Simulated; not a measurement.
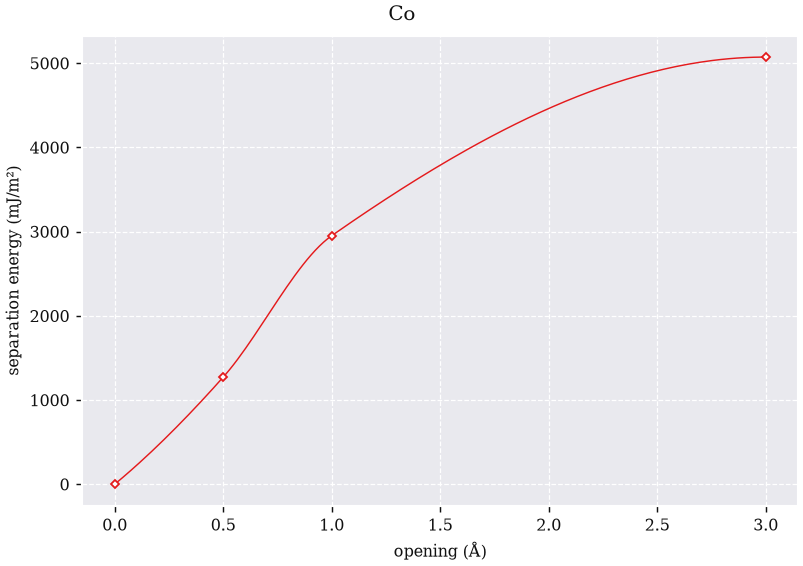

The figure shows the separation energy against opening for Co, space group P6_3/mmc (No. 194).

The given structure:
```xyz
6
Lattice="-2.4564 0.0000 0.0000 -1.2282 -2.1273 0.0000 0.0000 0.0000 11.9082" Properties=species:S:1:pos:R:3 pbc="T T T"
Co   -1.2282   -0.7091   10.9161
Co   -1.2282   -0.7091    2.9773
Co   -1.2282   -0.7091    6.9467
Co   -2.4564   -1.4182    0.9926
Co   -2.4564   -1.4182    4.9620
Co   -2.4564   -1.4182    8.9314
```

Calculation: rigid opening of a crystal across a plane by lengthening cell vector c along the normal, one cut a cell, unrelaxed, by plane-wave density functional theory with PAW datasets, free energies less that of the undisturbed cell; scalar-relativistic. Level: PBEsol, collinear spin.

```csv
setting,value
wave cutoff,420 eV
k mesh,27×27×5
occupations,Gaussian
smearing width,0.15 eV
k shift,"(0, 0, 0) (mesh steps)"
start,relaxed
height of the cut,0 (fraction of cell vector c)
```

From this curve and the settings, what does the calculation give for the traction and total moment at the same points?

The traction goes from −0.05 GPa at opening 0.0 Å to 1.67 GPa at 3.0 Å, not monotonically, with a high of 36.41 GPa at 0.5 Å. The total moment rises from 9.442 μB/cell at opening 0.0 Å to 9.781 μB/cell at 3.0 Å.

```
opening (Å)  traction (GPa)  total moment (μB/cell)
        0.0           -0.05                   9.442
        0.5           36.41                   9.650
        1.0           28.25                   9.747
        3.0            1.67                   9.781
```

Note: state may not be the lowest.

Cost: 4 of the runs behind this (PBEsol single point; inputs of 6 atoms) took 77 s to 3.8 min of wall time each, on 2 threads of Arm Neoverse V2. Launch command: `dft run input.yaml --threads 2 --pin off --max-ram 5120MiB --backend cpu --events-out ev --progress --plain --runs-dir out`. The hosts were shared, and the program was a development build.
